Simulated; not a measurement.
Read the following structure.

```
Zr O
1.0
     5.06412    0.00000    0.00000
     0.00000    5.06412    0.00000
     0.00000    0.00000    5.06412
Zr O
4 8
Direct
  0.00000 0.00000 0.00000
  0.00000 0.50000 0.50000
  0.50000 0.00000 0.50000
  0.50000 0.50000 0.00000
  0.25000 0.75000 0.75000
  0.25000 0.25000 0.75000
  0.25000 0.25000 0.25000
  0.25000 0.75000 0.25000
  0.75000 0.75000 0.25000
  0.75000 0.25000 0.25000
  0.75000 0.25000 0.75000
  0.75000 0.75000 0.75000
```

### What would you see if this were drawn?

Formula: ZrO2. The structure has Fm-3m (No. 225) symmetry and a face-centred cubic lattice. The prototype is fluorite (CaF₂ type). Content of the cell: 4 Zr, 8 O (Z = 4). The polyhedra are ZrO8 cubes; they share edges. Zr is linked to eight O in a cubic arrangement at 2.19 Å. Each O atom is coordinated by four Zr in a tetrahedral arrangement at 2.19 Å. Some metal-metal contacts may not be counted. The bonds build a three-dimensional framework.

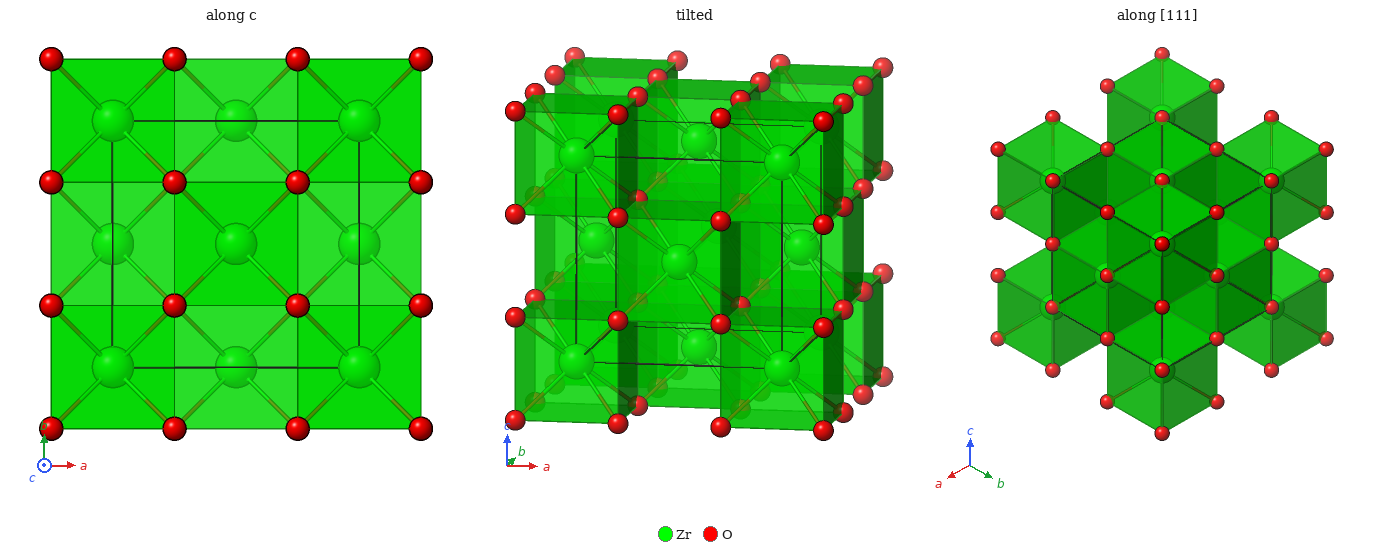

The crystal in a polyhedral representation, seen along the c axis, slightly off an axis and along [111]. One conventional unit cell is framed, with atoms on its boundary repeated. A few atoms beyond the faces are included.

Provenance: a structure based on an entry of the Crystallography Open Database. The cell was then strained or its atoms displaced on purpose. It was the input of a calculation with the program.

At this level of theory the cell isn't at rest (compressed, at 8 GPa), so its distances can differ from those at equilibrium, the more so the softer the solid.

Cost: a run of the PBE single point behind this (3 atoms in its input) took 0.98 s (wall time) on one thread of Arm Neoverse V1. The command was `dft run input.yaml --threads 1 --pin off --max-ram 2560MiB --backend cpu --events-out ev --progress --plain --runs-dir out`. The host was shared, so the time is rough. The program was a development build.
